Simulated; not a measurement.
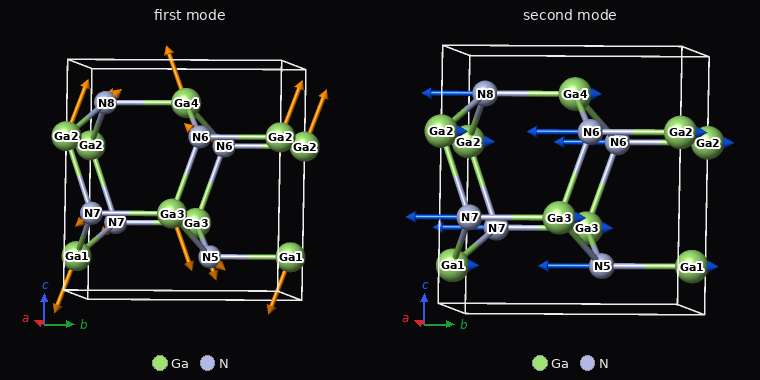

The system is GaN (P6_3mc, No. 186; 8 atoms in the cell); the picture shows the reference structure; its two panels give the patterns of the first and the second mode as arrows. 
- The energy is mapped over two normal modes frozen in (zone-centre modes of the 8-atom cell of this scan, which folds in the wave vector (0, 1/2, 0) of the primitive cell).
- The first coordinate is: amplitude of mode 11 (318 cm⁻¹), largest displacement; the second: amplitude of mode 13 (538 cm⁻¹), largest displacement.
- Nothing is relaxed (the cell and all other modes fixed).
- The scan uses a 9 × 9 grid; 45 points were computed and 36 follow by symmetry.
- Points are written as (first, second).
- Energies: eV per cell, counted from the lowest grid point.
- Theory: DFT LDA, scalar-relativistic, plane waves, PAW. Settings: cutoff 520 eV, k-mesh 8×6×6 in the order of the run's cell vectors, gaussian smearing 0.05 eV, no spin polarisation.

Its coordinates:

```
CELL_PARAMETERS angstrom
-3.15158 0.00000 0.00000
0.00000 0.00000 -5.13825
0.00000 -5.45869 0.00000
ATOMIC_POSITIONS crystal
Ga 0.50000 0.00070 0.16667
Ga 0.00000 0.00070 0.66667
Ga 0.00000 0.50070 0.33333
Ga 0.50000 0.50070 0.83333
N 0.50000 0.62430 0.16667
N 0.00000 0.62430 0.66667
N 0.00000 0.12430 0.33333
N 0.50000 0.12430 0.83333
```

The input of one point:

```yaml
crystal:
  lattice:
    - [-3.1515767111, 0.0, 0.0]
    - [0.0, 0.0, -5.1382481593]
    - [0.0, -5.4586909876, 0.0]
  atoms:
    - { symbol: Ga, position: [0.5, 0.0007012529, 0.1666666667] }
    - { symbol: Ga, position: [0.0, 0.0007012529, 0.6666666667] }
    - { symbol: Ga, position: [0.0, 0.5007012529, 0.3333333333] }
    - { symbol: Ga, position: [0.5, 0.5007012529, 0.8333333333] }
    - { symbol: "N", position: [0.5, 0.6242987471, 0.1666666667] }
    - { symbol: "N", position: [0.0, 0.6242987471, 0.6666666667] }
    - { symbol: "N", position: [0.0, 0.1242987471, 0.3333333333] }
    - { symbol: "N", position: [0.5, 0.1242987471, 0.8333333333] }
basis:
  ecutwfc: 520.0
kpoints:
  mp_grid: { grid: [8, 6, 6] }
hamiltonian:
  xc: lda
  pseudopotentials: { kind: paw, paw: { folder: soft_1 } }
scf:
  occupations: { method: gaussian, width: 0.05 }
output:
  forces: true
  stress: true
  eigenvalues: true
```

Range: amplitude of mode 11 (318 cm⁻¹), largest displacement from −0.076 to 0.076 Å; amplitude of mode 13 (538 cm⁻¹), largest displacement from −0.091 to 0.091 Å.

### What landscape does the calculation give?

The lowest grid point is at (0.000 Å, 0.000 Å). No other kind of well shows on this grid. The highest grid point, (−0.076 Å, −0.091 Å), lies 0.651 eV above the lowest. The gap on the k-mesh is 2.1 eV at the lowest point and runs from 1.9 to 2.1 eV over the map.

```csv
"second ↓, first →",−0.076,−0.057,−0.038,−0.019,0.000,0.019,0.038,0.057,0.076
0.091,0.566,0.424,0.323,0.263,0.243,0.263,0.323,0.424,0.566
0.068,0.461,0.322,0.223,0.163,0.143,0.163,0.223,0.322,0.461
0.045,0.379,0.242,0.145,0.087,0.067,0.087,0.145,0.242,0.379
0.023,0.324,0.190,0.094,0.037,0.018,0.037,0.094,0.190,0.324
0.000,0.302,0.170,0.076,0.019,0.000,0.019,0.076,0.170,0.302
−0.023,0.317,0.187,0.094,0.038,0.019,0.038,0.094,0.187,0.317
−0.045,0.376,0.247,0.156,0.100,0.082,0.100,0.156,0.247,0.376
−0.068,0.485,0.357,0.266,0.211,0.193,0.211,0.266,0.357,0.485
−0.091,0.651,0.524,0.434,0.379,0.361,0.379,0.434,0.524,0.651
```

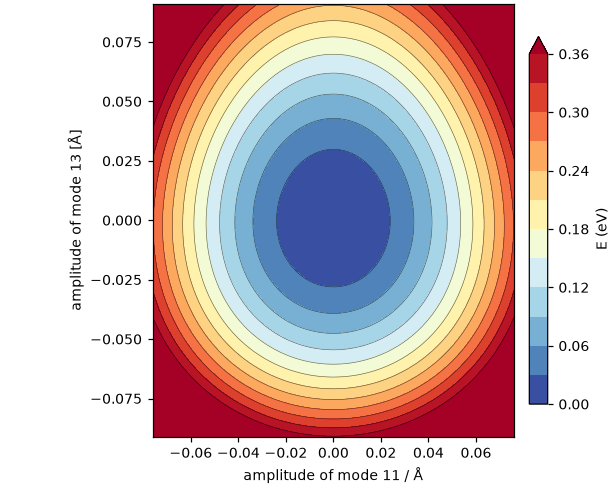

The picture shows filled contours, one colour for all values above the top of the scale. Between grid points the surface is interpolated.

Each point was launched as `dft run input.yaml --threads 4 --pin off --max-ram 8192MiB --backend cpu --events-out ev --progress --plain --runs-dir out`. The whole map (45 points run) took 17 min on 4 threads of Arm Neoverse N1 (shared host).
